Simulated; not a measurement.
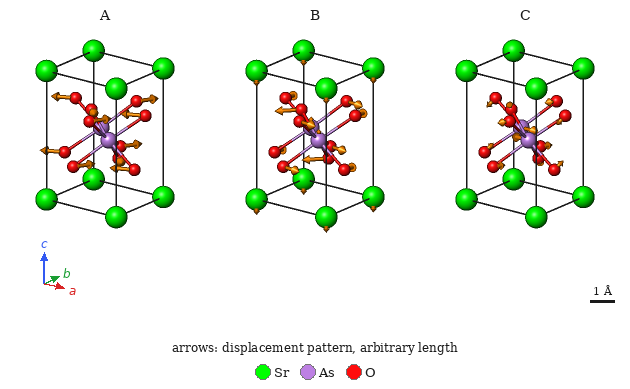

Modes of solid SrAs2O6, space group P-31m (No. 162), at the zone centre (one member of each degenerate set). The orange arrows are the displacements of the atoms (eigenvector over the root of the mass), of arbitrary overall length and sign. Style: ball-and-stick. Shown: the cell of the calculation, slightly off an axis. Only the shorter bonds are drawn.

Level of theory: DFT PBE, scalar-relativistic, plane waves, PAW.

Frequencies are those without the non-analytic (LO–TO) term.

Q: Give the symmetry species and the selection rules of each.

A: A is A₁u, silent by symmetry (neither infrared- nor Raman-active) (642 cm⁻¹). B is A₂u, infrared-active by symmetry (306 cm⁻¹). C is E_g, Raman-active by symmetry (383 cm⁻¹). The crystal has a centre of inversion, so no mode is both.

Run time: the PBE phonon run behind this needed 1.7 min of wall time on 2 threads of Arm Neoverse V1, with a peak memory of 0.61 GiB. The host was shared with other jobs. The program was a development build.
